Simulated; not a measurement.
# Calculations on Cu₂Sb

## 1. Relaxation

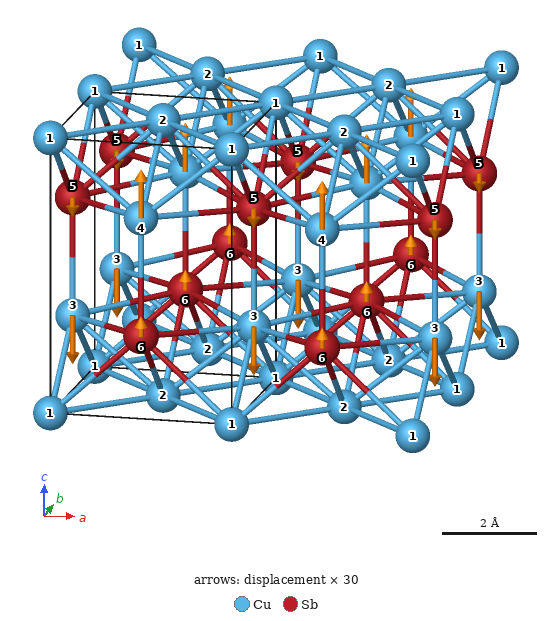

This is a relaxation of solid Cu$_{2}$Sb (set up in P4/nmm). The starting structure is drawn; orange arrows show the displacements (the part carried along by the change of the cell is left out), 30 times their true length.

A ball-and-stick model of the cell of the calculation, repeated 2 × 2 × 1 with one cell outlined, seen from a free direction.

The calculation used DFT PBEsol, scalar-relativistic, plane waves, PAW. Settings: plane-wave cutoff 420 eV; k-point mesh 10 × 10 × 6; occupations gaussian; smearing width 0.1 eV; no spin polarisation; cell and atoms relaxed; force threshold 0.005 eV/Å; at most 80 steps.

**Which element moves most?**

Copper: up to 0.036 Å, against 0.015 Å for antimony.

**What happened in the run?**

The energy falls by 4.7 meV per atom in 4 accepted moves (5 points after the start). The largest force component goes from 0.2 to 0.0028 eV/Å. The pressure goes from −2.76 to 0.01 GPa. The SCF was repeated once at an unchanged geometry on a basis and grid sized afresh for the cell, which shifted the energy by 0.2 meV per atom at most. The largest moves relative to the cell, 0.036 Å, are those of Cu3 and Cu4. Cu3 goes along −c. By element the largest moves are Cu 0.036 Å, Sb 0.015 Å. The drawn cell changes as follows: a = b 3.992 → 3.958 Å (−0.9 %), c 6.091 → 6.042 Å (−0.8 %); the volume changes by −2.5 %. Some distances before and after: Cu1–Cu3 2.586 → 2.542 Å, Cu1–Cu2 2.823 → 2.798 Å, Cu3–Sb6 2.829 → 2.808 Å, Cu1–Sb5 2.706 → 2.694 Å. The space group stays P4/nmm (No. 129). The run took 110 s on 1 thread of Intel(R) Xeon(R) 6975P-C (Granite Rapids), on a shared host, peak memory 0.71 GiB.

## 2. Relaxation

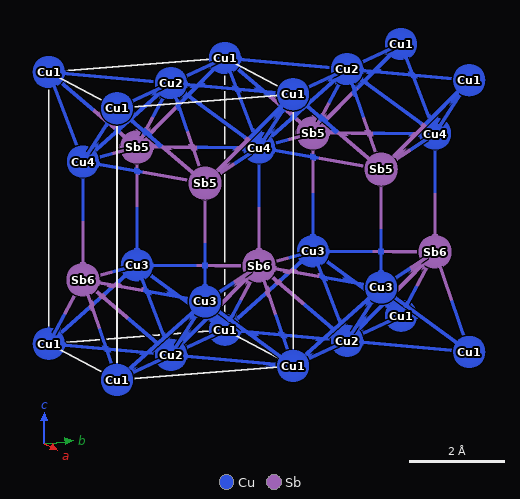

Starting structure of solid Cu₂Sb (set up in P4/nmm). A ball-and-stick model of the cell of the calculation, repeated 1 × 2 × 1 with one cell outlined, seen slightly off an axis.

Case: uniaxial strain along c of -3.0 %; a, b and atoms relaxed.

These are results of DFT PBEsol, scalar-relativistic, plane waves, PAW, not measurements.

Input
```yaml
crystal:
  lattice:
    - [3.9873034257, 0.0, 0.0]
    - [0.0, 3.9873034257, 0.0]
    - [0.0, 0.0, 5.8610963424]
  atoms:
    - { symbol: Cu, position: [0.0, 0.0, 0.0] }
    - { symbol: Cu, position: [0.5, 0.5, 0.0] }
    - { symbol: Cu, position: [0.0, 0.5, 0.2629183183] }
    - { symbol: Cu, position: [0.5, 0.0, 0.7370816817] }
    - { symbol: Sb, position: [0.0, 0.5, 0.6983869] }
    - { symbol: Sb, position: [0.5, 0.0, 0.3016131] }
basis:
  ecutwfc: 420
kpoints:
  mp_grid: { grid: [10, 10, 6] }
hamiltonian:
  xc: pbesol
scf:
  occupations: { method: gaussian, width: 0.1 }
output:
  forces: true
  stress: true
  eigenvalues: true
relax:
  adjacent_minimum: "off"
  f_tol: 0.008
  max_steps: 40
  cell: { stress_tol: 0.015, fix: [c, angles] }
```

Run as
```bash
dft run input.yaml --threads 1 --pin off --max-ram 2560MiB --backend cpu --events-out ev --progress --plain --runs-dir out
```

**What does the optimiser find from here?**

The energy falls by 0.6 meV per atom in 3 accepted moves (4 points after the start). The largest force component goes from 0.048 to 0.00093 eV/Å. Pressure: 2.32 GPa at the start and 1.31 GPa at the end. At 1 point the geometry stayed and the basis and grid were re-selected for the new cell (energy shift of 0.1 meV per atom at most each time). The largest moves relative to the cell, 0.010 Å, are those of Cu3 and Cu4. Cu3 goes along −c. By element the largest moves are Cu 0.010 Å, Sb 0.005 Å. The drawn cell changes as follows: a = b 3.987 → 4.006 Å (+0.5 %), c unchanged at 5.861 Å; the volume changes by +1.0 %. Among the contacts that change: Cu3–Sb5 3.309 → 3.294 Å, Cu3–Sb5 (another image) 2.552 → 2.567 Å, Cu3–Sb6 2.829 → 2.842 Å, Cu1–Cu2 2.819 → 2.833 Å. The space group stays P4/nmm (No. 129).

## 3. Series

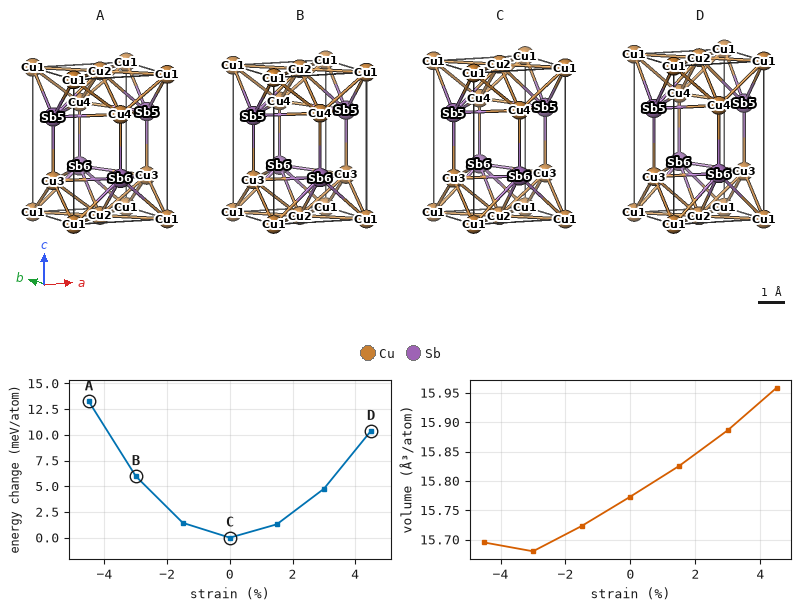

Members of a series of calculations on crystalline Cu$_{2}$Sb (set up in P4/nmm), marked on the first curve. Style: ball-and-stick. Shown: the cell of the calculation, slightly off an axis.

These are results of DFT PBEsol, scalar-relativistic, plane waves, PAW, not measurements. Set-up: plane-wave cutoff 420 eV; k-point mesh 10 × 10 × 6; occupations gaussian; smearing width 0.1 eV; no spin polarisation.

Which kind of strain is it, and how does the structure respond?

Uniaxial strain along c; a, b and atoms relaxed. A (strain −4.5 %): energy change 13.3 meV/atom, volume 15.70 Å³ per atom. B (strain −3.0 %): energy change 6.0 meV/atom, volume 15.68 Å³ per atom. C (strain 0.0 %): energy change 0.0 meV/atom, volume 15.77 Å³ per atom. D (strain 4.5 %): energy change 10.4 meV/atom, volume 15.96 Å³ per atom. The rest compares A with D. The volume changes by +1.7 %, with a = b 4.040 → 3.894 Å (−3.6 %), c 5.770 → 6.314 Å (+9.4 %). Some distances before and after: Cu–Sb 3.221 → 3.594 Å, Cu–Sb 2.550 → 2.720 Å, Cu–Cu 2.857 → 2.754 Å.
